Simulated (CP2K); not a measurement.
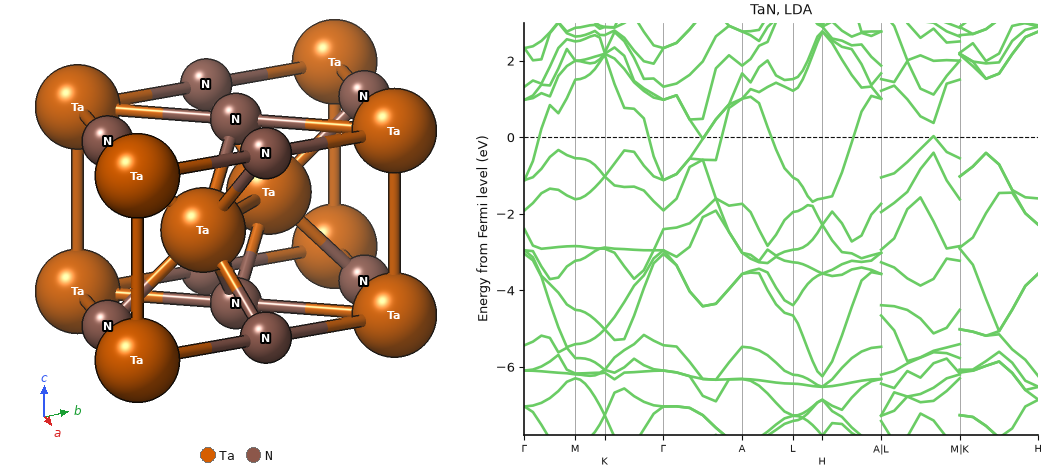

Describe the figure.

Band structure of TaN, space group P6/mmm, 6 atoms in the cell (a = 5.191 Å, c = 2.908 Å (hexagonal axes)), beside the structure. CP2K; LDA, POTENTIAL_UZH Ta GTH-PBE-q13, N GTH-PBE-q5; DZVP-MOLOPT-PBE-GTH basis, no spin polarisation, no spin-orbit coupling, 6×6×9 k mesh, Fermi-Dirac smearing of 0.05 eV. Energies are counted from the Fermi level. The path has few k points, so lines between them are rough.

A metal: bands cross the Fermi level along this path. At K the nearest levels lie 1.02 eV below and 2.16 eV above the Fermi level.

The potentials were made for another functional. The basis of atomic orbitals isn't converged, which shifts gaps and empty levels. Spin-orbit coupling is left out, which matters for Ta. The cell is at −5 GPa in this functional. Bands are joined in order of energy, so crossings between the computed points show as kinks or gaps.

Cost: the LDA band structure behind this (6 atoms in its input) took 1.8 min of wall time on one thread of Arm Neoverse V1. The command was `OMP_NUM_THREADS=1 cp2k.psmp -i tan_bands.inp -o tan_bands.out`. The host was shared, so the time is rough.
